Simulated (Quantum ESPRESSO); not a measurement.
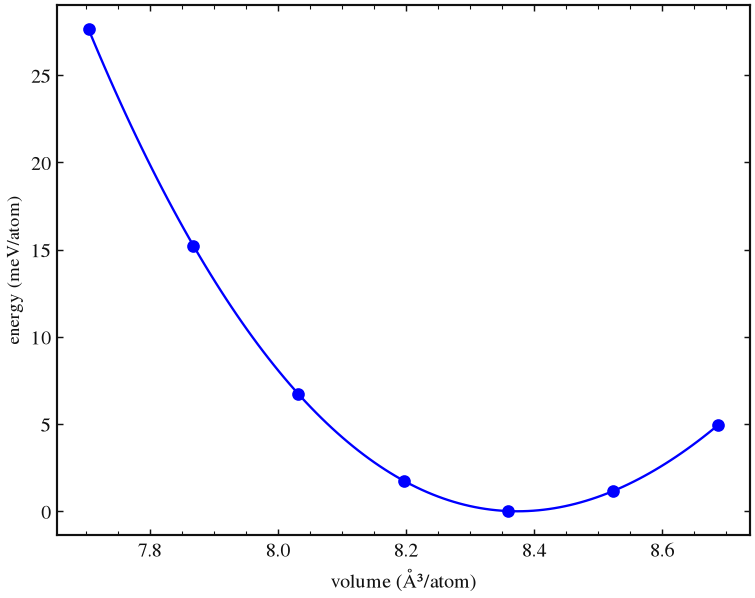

Plotted: energy against volume for MnH₂O₂, space group P-3m1 (No. 164).

Structure:
```yaml
crystal:
  lattice:
    - [3.25000, 0.00000, 0.00000]
    - [-1.62500, 2.81458, 0.00000]
    - [0.00000, 0.00000, 4.48000]
  atoms:
    - { symbol: Mn, position: [0.00000, 0.00000, 0.00000] }
    - { symbol: O, position: [0.66667, 0.33333, 0.77400] }
    - { symbol: O, position: [0.33333, 0.66667, 0.22600] }
    - { symbol: H, position: [0.66667, 0.33333, 0.55400] }
    - { symbol: H, position: [0.33333, 0.66667, 0.44600] }
```

How it was computed, with Quantum ESPRESSO 7.5: plane-wave DFT, collinear spins; energies at scaled volumes of the given cell, shape and fractions fixed, counted from the fit's minimum, third-order Birch-Murnaghan fit. Level: LDA, collinear spin.

| setting | value |
| --- | --- |
| k mesh | 9×9×6 |
| occupations | Fermi–Dirac |
| smearing width | 0.05 eV |
| potentials | GBRV 1.5 LDA |
| wave cutoff | 612.3 eV |
| density cutoff | 4898 eV |

From this curve and the settings, what does the calculation give for the pressure and cell moment at the same points?

The pressure falls from 13.87 GPa at volume 7.7043 Å³/atom to −5.16 GPa at 8.6878 Å³/atom, and changes sign near 8.36 Å³/atom. The cell moment stays at about 5.00 μB.

```csv
volume (Å³/atom),pressure (GPa),cell moment (μB)
7.7043,13.87,4.99
7.8682,9.89,5.00
8.0321,6.25,5.00
8.1961,2.96,5.00
8.3600,-0.02,5.00
8.5239,-2.72,5.00
8.6878,-5.16,5.00
```

Note: the atomic fractions, and in a volume scan the shape, are frozen while scaling, which makes layered, chain and framework solids too stiff.

Timing: the LDA equation of state behind this (5 atoms in its input) took 5.9 min of wall time on 2 MPI ranks of Intel Xeon Platinum 8375C (Ice Lake). Launch command: `OMP_NUM_THREADS=1 mpirun -n 2 pw.x -nk 2 -in pw.in > pw.out`. The host was shared with other jobs, which can slow a run.
